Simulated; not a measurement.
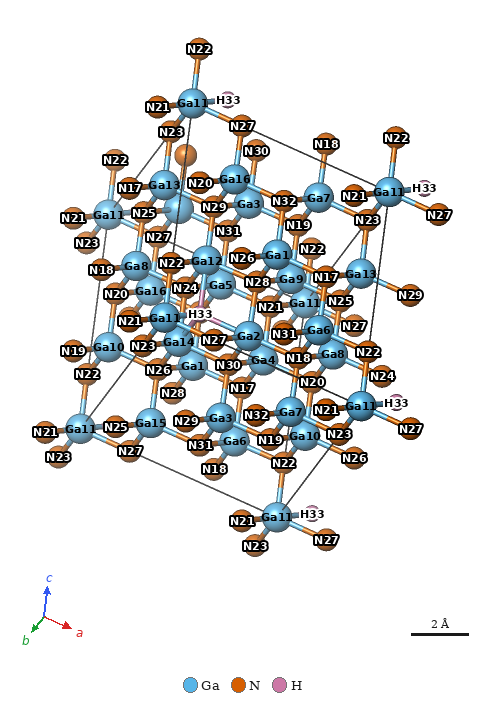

Figure 1. The input geometry of run 1 (ball-and-stick view of the cell of the calculation, seen at an oblique angle; bonded neighbours outside the cell are drawn too; atoms are numbered from 1 in the order of the input). Near neighbours in the crystal (not all of them lie inside the picture): Ga has 4 N at 1.96 to 1.97 Å; Ga has 1 H at 1.97 Å and 4 N at 1.97 to 1.99 Å; N has 4 Ga at 1.96 to 1.99 Å; H has 4 Ga at 1.97 Å.

# Two runs on Ga16HN16

System: Ga16HN16 (defect cell, 33 atoms in the cell, total charge +1).
Method of run 1: DFT PBE, scalar-relativistic, plane waves, PAW, no spin polarisation.

The structure derives from a Materials Project entry. Text and figures count atoms from 1; the logs count them from 0 in places.

Input, run 1:
```yaml
crystal:
  lattice:
    - [-4.5484769755, 4.5484769755, 4.5484769755]
    - [4.5484769755, -4.5484769755, 4.5484769755]
    - [4.5484769755, 4.5484769755, -4.5484769755]
  atoms:
    - { symbol: Ga, position: [0.5005805476, -0.0010865011, 0.5005805476] }
    - { symbol: Ga, position: [0.4994878278, 0.25, 0.25] }
    - { symbol: Ga, position: [0.5005805476, 0.5005805476, -0.0010865011] }
    - { symbol: Ga, position: [0.7516670488, 0.7516670488, 0.5010865011] }
    - { symbol: Ga, position: [0.5010865011, 0.7516670488, 0.7516670488] }
    - { symbol: Ga, position: [0.7483329512, -0.0005805476, 0.25] }
    - { symbol: Ga, position: [0.7483329512, 0.25, -0.0005805476] }
    - { symbol: Ga, position: [-0.0010865011, 0.5005805476, 0.5005805476] }
    - { symbol: Ga, position: [0.7516670488, 0.5010865011, 0.7516670488] }
    - { symbol: Ga, position: [-0.0005805476, 0.7483329512, 0.25] }
    - { symbol: Ga, position: [0.0005121722, 0.0005121722, 0.0005121722] }
    - { symbol: Ga, position: [0.25, 0.25, 0.4994878278] }
    - { symbol: Ga, position: [-0.0005805476, 0.25, 0.7483329512] }
    - { symbol: Ga, position: [0.25, 0.4994878278, 0.25] }
    - { symbol: Ga, position: [0.25, 0.7483329512, -0.0005805476] }
    - { symbol: Ga, position: [0.25, -0.0005805476, 0.7483329512] }
    - { symbol: "N", position: [0.75, 0.0, 0.5] }
    - { symbol: "N", position: [0.7499021603, 0.25, 0.25] }
    - { symbol: "N", position: [0.75, 0.5, 0.0] }
    - { symbol: "N", position: [0.0, 0.75, 0.5] }
    - { symbol: "N", position: [0.7500978397, 0.7500978397, 0.7500978397] }
    - { symbol: "N", position: [-0.0039789671, -0.0039789671, 0.25] }
    - { symbol: "N", position: [-0.0039789671, 0.25, -0.0039789671] }
    - { symbol: "N", position: [0.25, 0.5039789671, 0.5039789671] }
    - { symbol: "N", position: [0.0, 0.5, 0.75] }
    - { symbol: "N", position: [0.25, 0.7499021603, 0.25] }
    - { symbol: "N", position: [0.25, -0.0039789671, -0.0039789671] }
    - { symbol: "N", position: [0.5039789671, 0.25, 0.5039789671] }
    - { symbol: "N", position: [0.25, 0.25, 0.7499021603] }
    - { symbol: "N", position: [0.5039789671, 0.5039789671, 0.25] }
    - { symbol: "N", position: [0.5, 0.75, 0.0] }
    - { symbol: "N", position: [0.5, 0.0, 0.75] }
    - { symbol: H, position: [0.25, 0.25, 0.25] }
  host:
    lattice:
      - [0.0, 2.2742384878, 2.2742384878]
      - [2.2742384878, 0.0, 2.2742384878]
      - [2.2742384878, 2.2742384878, 0.0]
    atoms:
      - { symbol: Ga, position: [0.0, 0.0, 0.0] }
      - { symbol: "N", position: [0.75, 0.75, 0.75] }
total_charge: 1
basis:
  ecutwfc: 420
  xc_grid: 2
kpoints:
  mp_grid: { grid: [2, 2, 2], shift: [0.5, 0.5, 0.5] }
hamiltonian:
  xc: pbe
scf:
  occupations: { method: gaussian, width: 0.01 }
output:
  forces: true
  stress: false
  eigenvalues: true
  charged_corrections:
    defect_position: [0.25, 0.25, 0.25]
    epsilon: [[10.9988, 0.0, 0.0], [0.0, 10.9988, 0.0], [0.0, 0.0, 10.9988]]
  write_density: true
  write_potential: true
  elf: true
  volumetric_format: npy
relax:
  adjacent_minimum: "off"
  f_tol: 0.025
  max_steps: 45
```

Command:
```bash
dft run input.yaml --threads 4 --pin off --max-ram 6144MiB --backend cpu --events-out ev --progress --plain --runs-dir out
```

Hardware: 4 threads of an x86-64 CPU, shared host.

Output, shortened to warnings, some set-up lines, iterations and results (run 1):
```
Basis set: ecut = 420 eV, 7395 PW (Γ), exchange–correlation on 108×108×108 points (8 copies of the dense FFT grid, shifted against one another)
Symmetry: 24 space group operations
k-points: 2 of 8 (time reversal used)
Initial density: superposition of atomic densities (neutral atoms scaled as one to the charged cell's electrons: chi_scale 0, normalization atom), corrected by the library's trained network
[...]
SCF iter   1: F=—  HF=-66709.649063 eV  |F-HF|=—  |Δ(HF+E_count)|=         —  Δρ=2.20e-2  dr2=2.40e0  ethr=1.77e-3  ⟨swp⟩=6.0  Hψ=1190  notcnv=0  defer=10
SCF iter   2: F=—  HF=-66709.093716 eV  |F-HF|=—  |Δ(HF+E_count)|=   5.55e-1  Δρ=9.92e-3  dr2=5.99e-1  ethr=8.33e-4  ⟨swp⟩=3.0  Hψ=515  notcnv=0  defer=57
SCF iter   3: F=—  HF=-66708.941778 eV  |F-HF|=—  |Δ(HF+E_count)|=   1.52e-1  Δρ=3.34e-3  dr2=3.98e-2  ethr=2.08e-4  ⟨swp⟩=3.0  Hψ=568  notcnv=0  defer=57
SCF iter   4: F=—  HF=-66708.912833 eV  |F-HF|=—  |Δ(HF+E_count)|=   2.89e-2  Δρ=1.18e-3  dr2=3.54e-3  ethr=1.38e-5  ⟨swp⟩=3.0  Hψ=702  notcnv=0  defer=57
SCF iter   5: F=—  HF=-66708.913762 eV  |F-HF|=—  |Δ(HF+E_count)|=   9.29e-4  Δρ=2.72e-4  dr2=4.82e-4  ethr=1.23e-6  ⟨swp⟩=2.0  Hψ=594  notcnv=0  defer=57
[... 24 lines ...]
SCF iter   5: F=-66709.064599 eV  HF=-66709.064599 eV  |F-HF|=2.91e-11  |Δ(HF+E_count)|=  1.02e-10  Δρ=7.52e-8  dr2=2.81e-11  ethr=1.00e-12  ⟨swp⟩=1.0  Hψ=298  notcnv=0
SCF iter   6: F=-66709.064599 eV  HF=-66709.064599 eV  |F-HF|=7.28e-11  |Δ(HF+E_count)|=  5.82e-11  Δρ=3.77e-8  dr2=3.17e-12  ethr=1.00e-12  ⟨swp⟩=1.0  Hψ=298  notcnv=0
SCF iter   7: F=-66709.064599 eV  HF=-66709.064599 eV  |F-HF|=5.82e-11  |Δ(HF+E_count)|=  1.46e-11  Δρ=1.26e-8  dr2=4.55e-13  ethr=1.00e-12  ⟨swp⟩=4.0  Hψ=1436  notcnv=0
SCF 4 converged in 7 iterations: F = -66709.064599 eV  dr2 = 4.55e-13
relax step   4: F+E_penalty+E_count = -66709.06459860 eV  Δ(F+E_penalty+E_count) = -6.954e-8 eV  max|allowed force component| = 1.877e-2 eV/Å  Δτ_max = 0.0000 Å  (7 SCF …
SCF converged after 7 iterations
Free energy (F): -66709.064599 eV
Harris-Foulkes:  -66709.064599 eV  (|F-HF|=5.82e-11)
Internal energy: -66709.064599 eV  (E = F + TS)
E sigma→0 (E₀):  -66709.064599 eV
Fermi energy:    9.137561 eV
--- Per-component energies (eV) ---
  E_band       = -187.544695
  E_kinetic    = 3933.046580
  E_local      = -31481.560749  (includes V_loc(G=0)·N_el)
  E_nonlocal   = 7587.363292
  E_hartree    = 14453.920784
  E_xc         = -2052.483079
  E_vxc        = -2135.271595  (∫ρ·V_xc dr)
  E_paw        = -33924.777226  (= ΣΔE_a)
  E_vpaw       = -6998.963473  (= ΣTr[D̂ρ^β])
  E_aug_tail   = -0.000275  (compensation charges beyond the density's cutoff)
  E_ewald      = -25224.573925
  E_smearing   = -0.000000  (= −TS)
  E_closure    = 0.000000  (closes the sum)
  E_deformation_potential = 17.557254  (in the stress; not in F)
  Σ components = -66709.064599   (vs F -66709.064599, Δ=0.00e0)
--- Forces (eV/Å), atoms counted from 1 ---
  atom   1  Ga     0.01877028     0.01789803     0.01877028
  atom   2  Ga     0.00225190    -0.00225190    -0.00225190
  atom   3  Ga     0.01877028     0.01877028     0.01789803
  atom   4  Ga    -0.01877028    -0.01877028     0.01789803
  atom   5  Ga     0.01789803    -0.01877028    -0.01877028
  atom   6  Ga    -0.01877028     0.01877028    -0.01789803
  atom   7  Ga    -0.01877028    -0.01789803     0.01877028
  atom   8  Ga     0.01789803     0.01877028     0.01877028
  atom   9  Ga    -0.01877028     0.01789803    -0.01877028
  atom  10  Ga     0.01877028    -0.01877028    -0.01789803
  atom  11  Ga     0.00225190     0.00225190     0.00225190
  atom  12  Ga    -0.00225190    -0.00225190     0.00225190
  atom  13  Ga     0.01877028    -0.01789803    -0.01877028
  atom  14  Ga    -0.00225190     0.00225190    -0.00225190
  atom  15  Ga    -0.01789803    -0.01877028     0.01877028
  atom  16  Ga    -0.01789803     0.01877028    -0.01877028
  atom  17  N      0.00000000     0.00000000    -0.00000000
  atom  18  N      0.01079485    -0.01079485    -0.01079485
  atom  19  N      0.00000000     0.00000000    -0.00000000
  atom  20  N      0.00000000     0.00000000     0.00000000
  atom  21  N      0.01079485     0.01079485     0.01079485
  atom  22  N      0.00000000     0.00000000     0.00632649
  atom  23  N     -0.00000000     0.00632649     0.00000000
  atom  24  N     -0.00632649     0.00000000    -0.00000000
  atom  25  N      0.00000000    -0.00000000    -0.00000000
  atom  26  N     -0.01079485     0.01079485    -0.01079485
  atom  27  N      0.00632649     0.00000000     0.00000000
  atom  28  N     -0.00000000    -0.00632649    -0.00000000
  atom  29  N     -0.01079485    -0.01079485     0.01079485
[...]
```

Run 2 used a changed input.

The two runs side by side:

| quantity | run 1 | run 2 |
| --- | --- | --- |
| outcome | converged | converged |
| free energy per atom (eV) | −2021.4868 | −2020.8911 |
| gap on the mesh (eV) | 0.70 | 2.48 |
| largest force (eV/Å) | 0.032 | 0.013 |
| SCF iterations | 26 | 26 |
| irreducible k-points | 2 | 2 |
| wall time (shared host) | 37 s | 44 s |

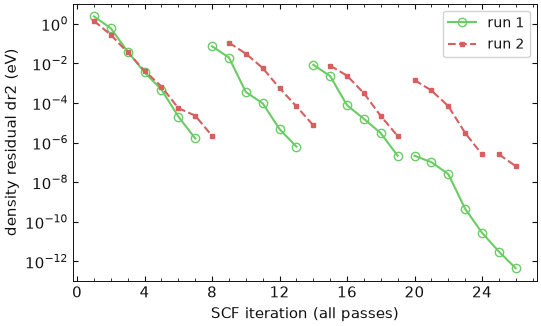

Figure 2. Convergence of the two runs: density residual dr2 against the SCF iteration. A break in a curve parts two SCF passes. Run 1 takes 26 iterations in all, and run 2 takes 26.

Which change of the input explains these differences?

The change (lines with − go, lines with + come):
```diff
-total_charge: 1
+total_charge: -1
```

The total energies belong to different systems, so their difference says nothing on which is more stable or more accurate. The gap on the mesh goes from 0.70 to 2.48 eV. A charged cell is computed with a uniform neutralising background, so its energy and pressure depend on the cell and aren't those of a real crystal. The number of SCF iterations is the same.

Output, shortened to warnings, some set-up lines, iterations and results (run 2):
```
Basis set: ecut = 420 eV, 7395 PW (Γ), exchange–correlation on 108×108×108 points (8 copies of the dense FFT grid, shifted against one another)
Symmetry: 24 space group operations
k-points: 2 of 8 (time reversal used)
Initial density: superposition of atomic densities (neutral atoms scaled as one to the charged cell's electrons: chi_scale 0, normalization atom), corrected by the library's trained network
[...]
SCF iter   1: F=—  HF=-66689.515440 eV  |F-HF|=—  |Δ(HF+E_count)|=         —  Δρ=1.94e-2  dr2=1.41e0  ethr=1.77e-3  ⟨swp⟩=6.0  Hψ=1194  notcnv=0  defer=11
SCF iter   2: F=—  HF=-66689.082992 eV  |F-HF|=—  |Δ(HF+E_count)|=   4.32e-1  Δρ=7.23e-3  dr2=2.78e-1  ethr=4.87e-4  ⟨swp⟩=3.0  Hψ=676  notcnv=0  defer=58
SCF iter   3: F=—  HF=-66688.980067 eV  |F-HF|=—  |Δ(HF+E_count)|=   1.03e-1  Δρ=2.90e-3  dr2=3.64e-2  ethr=9.58e-5  ⟨swp⟩=3.0  Hψ=566  notcnv=0  defer=58
SCF iter   4: F=—  HF=-66688.967681 eV  |F-HF|=—  |Δ(HF+E_count)|=   1.24e-2  Δρ=1.28e-3  dr2=4.32e-3  ethr=1.26e-5  ⟨swp⟩=2.5  Hψ=677  notcnv=0  defer=58
SCF iter   5: F=—  HF=-66688.969449 eV  |F-HF|=—  |Δ(HF+E_count)|=   1.77e-3  Δρ=4.71e-4  dr2=6.83e-4  ethr=1.49e-6  ⟨swp⟩=2.0  Hψ=596  notcnv=0  defer=58
[... 26 lines ...]
relax step   4: F+E_penalty+E_count = -66689.40695053 eV  Δ(F+E_penalty+E_count) = -5.347e-3 eV  max|allowed force component| = 1.213e-2 eV/Å  Δτ_max = 0.0115 Å  (5 SCF …
SCF iter   1: F=—  HF=-66689.406950 eV  |F-HF|=—  |Δ(HF+E_count)|=         —  Δρ=8.53e-6  dr2=2.57e-7  ethr=8.84e-11  ⟨swp⟩=1.0  Hψ=836  notcnv=0
SCF iter   2: F=-66689.406951 eV  HF=-66689.406951 eV  |F-HF|=2.09e-8  |Δ(HF+E_count)|=   9.01e-7  Δρ=3.81e-6  dr2=6.50e-8  ethr=3.45e-11  ⟨swp⟩=6.0  Hψ=2343  notcnv=0
SCF 5 converged in 2 iterations: F = -66689.406951 eV  dr2 = 6.50e-8
relax step   5: F+E_penalty+E_count = -66689.40695070 eV  Δ(F+E_penalty+E_count) = -1.726e-7 eV  max|allowed force component| = 1.217e-2 eV/Å  Δτ_max = 0.0000 Å  (2 SCF …
SCF converged after 2 iterations
Free energy (F): -66689.406951 eV
Harris-Foulkes:  -66689.406951 eV  (|F-HF|=2.09e-8)
Internal energy: -66689.406951 eV  (E = F + TS)
E sigma→0 (E₀):  -66689.406951 eV
Fermi energy:    11.238893 eV
--- Per-component energies (eV) ---
  E_band       = -172.778448
  E_kinetic    = 3971.711692
  E_local      = -31515.256621  (includes V_loc(G=0)·N_el)
  E_nonlocal   = 7594.980075
  E_hartree    = 14472.017949
  E_xc         = -2076.036686
  E_vxc        = -2165.947779  (∫ρ·V_xc dr)
  E_paw        = -33928.009380  (= ΣΔE_a)
  E_vpaw       = -7002.300934  (= ΣTr[D̂ρ^β])
  E_aug_tail   = -0.000911  (compensation charges beyond the density's cutoff)
  E_ewald      = -25208.813069
  E_smearing   = -0.000000  (= −TS)
  E_closure    = 0.000000  (closes the sum)
  E_deformation_potential = -17.557254  (in the stress; not in F)
  Σ components = -66689.406951   (vs F -66689.406951, Δ=0.00e0)
--- Forces (eV/Å), atoms counted from 1 ---
  atom   1  Ga    -0.00866560    -0.00247296    -0.00866560
  atom   2  Ga     0.00477583    -0.00477583    -0.00477583
  atom   3  Ga    -0.00866560    -0.00866560    -0.00247296
  atom   4  Ga     0.00866560     0.00866560    -0.00247296
  atom   5  Ga    -0.00247296     0.00866560     0.00866560
  atom   6  Ga     0.00866560    -0.00866560     0.00247296
  atom   7  Ga     0.00866560     0.00247296    -0.00866560
  atom   8  Ga    -0.00247296    -0.00866560    -0.00866560
  atom   9  Ga     0.00866560    -0.00247296     0.00866560
  atom  10  Ga    -0.00866560     0.00866560     0.00247296
  atom  11  Ga     0.00477583     0.00477583     0.00477583
  atom  12  Ga    -0.00477583    -0.00477583     0.00477583
  atom  13  Ga    -0.00866560     0.00247296     0.00866560
  atom  14  Ga    -0.00477583     0.00477583    -0.00477583
  atom  15  Ga     0.00247296     0.00866560    -0.00866560
  atom  16  Ga     0.00247296    -0.00866560     0.00866560
  atom  17  N     -0.00000000    -0.00000000    -0.00000000
  atom  18  N     -0.00486089     0.00486089     0.00486089
  atom  19  N     -0.00000000     0.00000000     0.00000000
  atom  20  N      0.00000000    -0.00000000     0.00000000
  atom  21  N     -0.00486089    -0.00486089    -0.00486089
  atom  22  N     -0.00000000    -0.00000000     0.01217153
  atom  23  N     -0.00000000     0.01217153    -0.00000000
  atom  24  N     -0.01217153     0.00000000     0.00000000
  atom  25  N      0.00000000    -0.00000000    -0.00000000
  atom  26  N      0.00486089    -0.00486089     0.00486089
  atom  27  N      0.01217153     0.00000000     0.00000000
  atom  28  N     -0.00000000    -0.01217153    -0.00000000
  atom  29  N      0.00486089     0.00486089    -0.00486089
[...]
```
